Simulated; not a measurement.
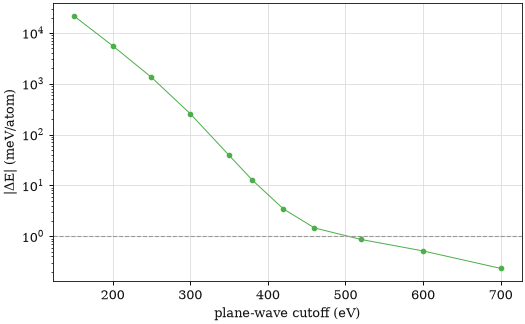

Convergence test: the plane-wave cutoff (density cutoff scaled with it) is varied and all else is held.
- system: Ti2O (P-3m1, 3 atoms in the cell)
- method: unnamed code, DFT PBEsol, scalar-relativistic, plane waves, PAW; 18×18×10 k-mesh, Gaussian smearing of 0.1 eV
ΔE is the free energy less its value at the largest setting, 850 eV.
Dashed lines or grey bands mark the tolerance: 1 meV/atom.
The atoms sit off their equilibrium sites.
Values: 150 eV, 200 eV, 250 eV, 300 eV, 350 eV, 380 eV, 420 eV, 460 eV, 520 eV, 600 eV, 700 eV and 850 eV.

From which setting is the free energy converged to 1 meV/atom?

Answer. The free energy is within 1 meV/atom of the largest setting's value from 520 eV on. It is off by 22000 meV/atom at 150 eV, 39 meV/atom at 350 eV and 1.5 meV/atom at 460 eV (always above it). The smaller bases give higher energies, which fall towards the limit as the basis grows.

Time and hardware: 12 timed runs behind this (PBEsol single point; inputs of 3 atoms) took 9.4 to 62 s of wall time each (median 23 s), on one thread of Intel Xeon Platinum 8488C (Sapphire Rapids) or Intel Xeon at 2.5 GHz (Skylake/Cascade Lake). The hosts were shared, and the program was a development build.
